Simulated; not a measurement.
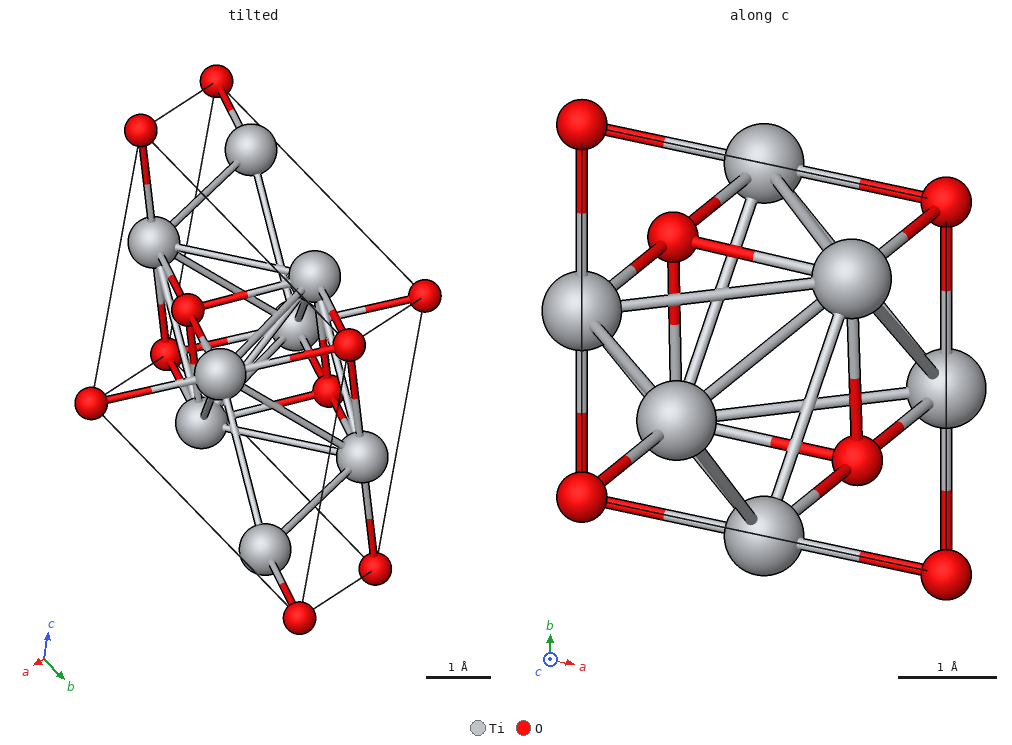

A ball-and-stick picture of a crystal structure, seen slightly off an axis and along the c axis. The outline marks the simulation cell.

The input file of the run:
```yaml
crystal:
  lattice:
    - [-2.1058699563, 2.1058699563, 4.1040194542]
    - [2.1058699563, -2.1058699563, 4.1040194542]
    - [2.1058699563, 2.1058699563, -4.1040194542]
  atoms:
    - { symbol: Ti, position: [0.0, 0.5, 0.5] }
    - { symbol: Ti, position: [0.2598824932, 0.2598824932, 0.0] }
    - { symbol: Ti, position: [0.5, 0.0, 0.5] }
    - { symbol: Ti, position: [0.7401175068, 0.7401175068, 0.0] }
    - { symbol: O, position: [0.7560915891, 0.2560915891, 0.5] }
    - { symbol: O, position: [0.0, 0.0, 0.0] }
    - { symbol: O, position: [0.25, 0.75, 0.5] }
basis:
  ecutwfc: 420
kpoints:
  mp_grid: { grid: [14, 14, 14] }
hamiltonian:
  xc: pbesol
scf:
  occupations: { method: gaussian, width: 0.15 }
output:
  forces: true
  stress: true
  eigenvalues: true
```
Run as:
```sh
dft run input.yaml --threads 2 --pin off --max-ram 5120MiB --backend cpu --events-out ev --progress --plain --runs-dir out
```

Run with DFT PBEsol, scalar-relativistic, plane waves, PAW and these settings: a basis cut at 420 eV, k-mesh 14×14×14, Gaussian smearing of 0.15 eV, no spin polarisation.

Question: What is the band gap, if any?

Answer: No gap: in this calculation bands cross the Fermi level.

Question: What is the pressure at this volume?

Answer: The computed pressure is 0.2 GPa (compressed: it would expand).

Its origin is a structure listed in the Materials Project. The cell was then strained or its atoms displaced on purpose. It was run through an electronic-structure code as a DFT input.

At this level of theory the cell isn't at rest (forces up to 0.7 eV/Å), so its distances can differ from those at equilibrium, the more so the softer the solid.

Cost: the PBEsol single point behind this (7 atoms in its input) took 29 s on 2 threads of Intel Xeon 6975P-C (Granite Rapids), with a peak memory of 1.1 GiB. The host was shared with other jobs. The program was a development build.
